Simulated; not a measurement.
System: zincblende ZnS, space group F-43m, 2 atoms in the primitive cell, in a cell relaxed beforehand; cubic a = 5.356 Å. Here the cell is stretched along z by ±0.5 %, with x and y held, and the atoms are carried along without relaxing. Level of theory: PBEsol, built-in PAW set, no spin polarisation, no spin-orbit coupling, 8×8×8 k mesh, 420 eV cutoff, fixed occupations.

Unstrained, the conduction levels that are followed lie 2.09 eV (Γ) and 3.17 eV (X) above the valence top at Γ.

How will the band edges respond?

For each 1 % of strain: −43 meV at Γ, +59 meV at X [001] and +6 meV at X [100]/[010]. For the X levels E[001] − E[100] = Ξu (εzz − εxx), and the splitting is +53 meV for 1 %, so Ξu = 5.3 eV. The threefold valence top splits at 36 meV for each 1 % of strain; under tension the single level lies below the pair. With E(single) − E(pair) = 3b (εzz − εxx), b = −1.21 eV.

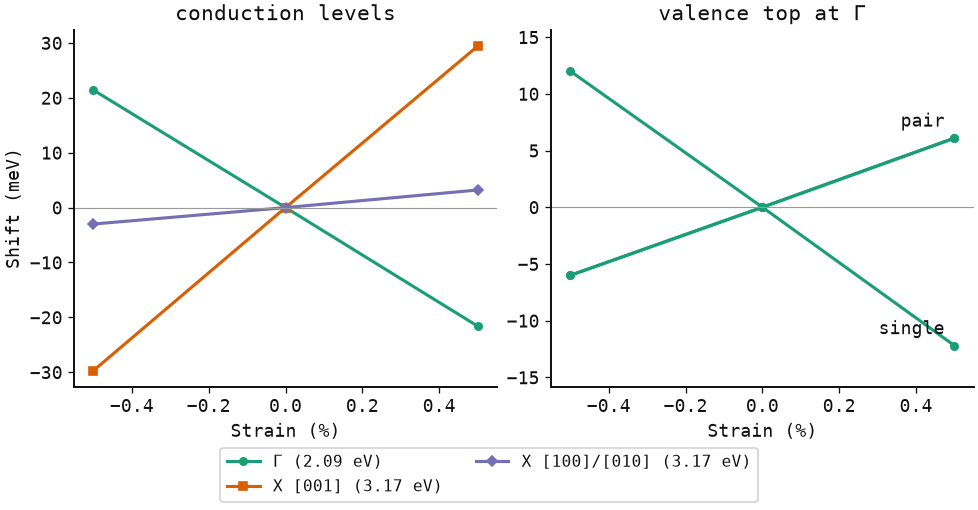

Shifts of the lowest conduction level at the points named, against the centre of the valence top at Γ (unstrained energies in the legend), and the splitting of that top about its centre. Directions are on the cubic axes.

The PAW data sets were made with another functional. LDA, GGA and most meta-GGA functionals understate gaps. Spin-orbit coupling, left out here, splits this threefold top even without strain.

Time and hardware: 3 timed runs behind this (inputs of 2 atoms) needed 2.7 to 4.5 s of wall time each, on one thread of Arm Neoverse V1. Launch command: `dft run input.yaml --threads 1 --pin off --max-ram 3072MiB --backend cpu --events-out ev --progress --plain --runs-dir out`. The hosts were shared, and the program was a development build.
